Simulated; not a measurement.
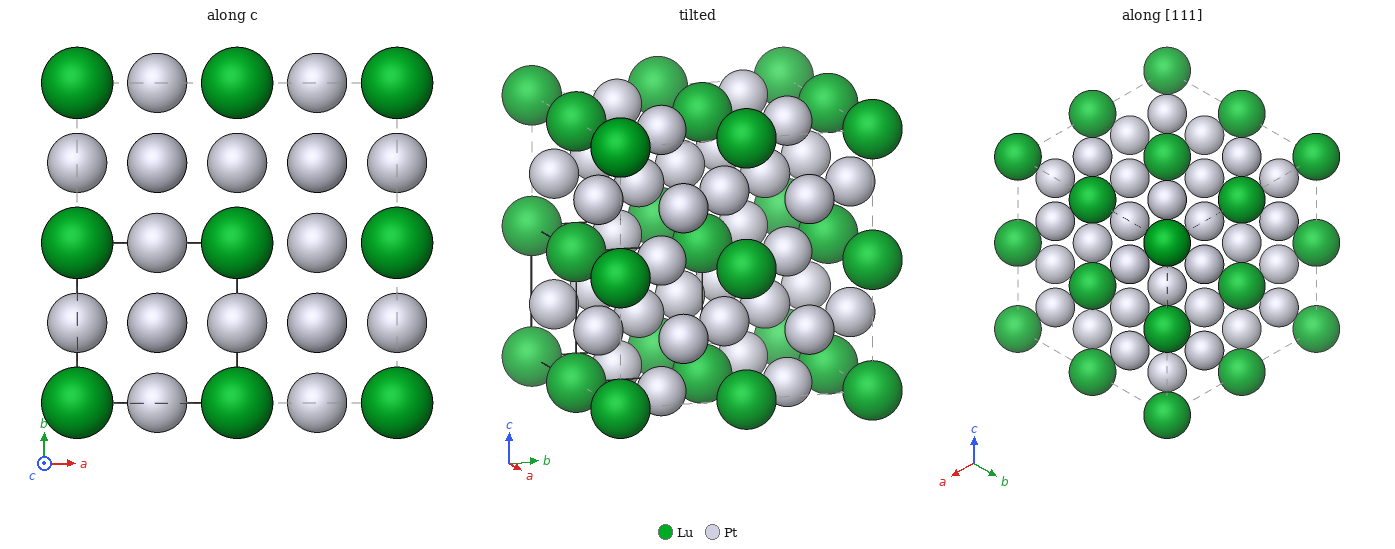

The figure gives a spheres-only picture of the atoms, viewed along the c axis, slightly off an axis and along [111]. The picture spans 2×2×2 cells, one conventional unit cell being drawn with solid lines.

The solid is LuPt3. The lattice is primitive cubic and the space group Pm-3m (No. 221). Its structure type: Cu₃Au (L1₂) type. In the cell are 1 Lu, 3 Pt, which makes 1 formula unit. The Lu atoms are each bonded to twelve Pt in a cuboctahedral arrangement. Each Pt atom is coordinated by eight Pt and four Lu in a cuboctahedral arrangement.

Its origin is a structure as deposited in the Crystallography Open Database. Earlier steps of the study, as a rule a relaxation of our own, may have changed the cell and positions, so they can lie some per cent off the listed ones. The program was used for an electronic-structure calculation on it.

At this level of theory the run's own cell isn't at rest (stretched, at -5 GPa), so its distances can differ from those at equilibrium, the more so the softer the solid.

The run behind this (4 atoms in its input) took 75 s on one thread of Arm Neoverse V1, with a peak memory of 0.8 GiB. Launch command: `dft run input.yaml --threads 1 --pin off --max-ram 4096MiB --backend cpu --events-out ev --progress --plain --runs-dir out`. The host was shared with other jobs. The program was a development build.
